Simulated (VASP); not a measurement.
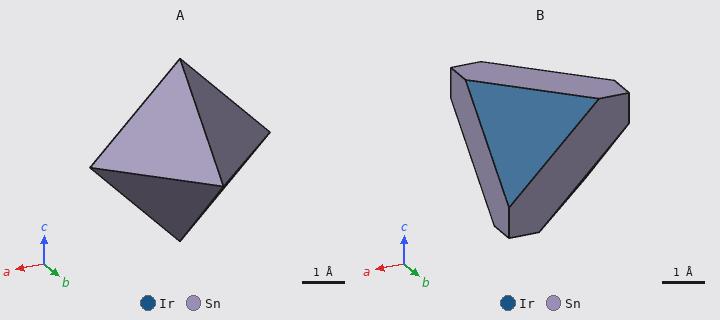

Computed Voronoi cells of the 2 sites of this structure, drawn to one scale and in one orientation; each face has the colour of the neighbour behind it.

Sn2Ir, space group Fm-3m (No. 225), a = 6.338 Å, b = 6.338 Å, c = 6.338 Å, α = 90.00°, β = 90.00°, γ = 90.00°

```json
{"site": "Ir", "Wyckoff": "4a", "x": "0.0000", "y": "0.0000", "z": "0.0000"}
{"site": "Sn", "Wyckoff": "8c", "x": "0.2500", "y": "0.2500", "z": "0.7500"}
```

Source: an entry of the Crystallography Open Database, as set up for an electronic-structure calculation.

### Which cell belongs to which site?

A is Ir (8 faces above 1 % of the solid angle, 17.9 Å³, facing only Sn); B is Sn (10 faces above 1 % of the solid angle, 22.9 Å³, facing Sn 50 %, Ir 50 %).

The PBE single point behind this (3 atoms in its input) took 22 s on one MPI rank of Intel Xeon 6975P-C (Granite Rapids). Launch command: `mpirun -np 1 vasp_std > vasp.out`. The host was shared with other jobs, which can slow a run.
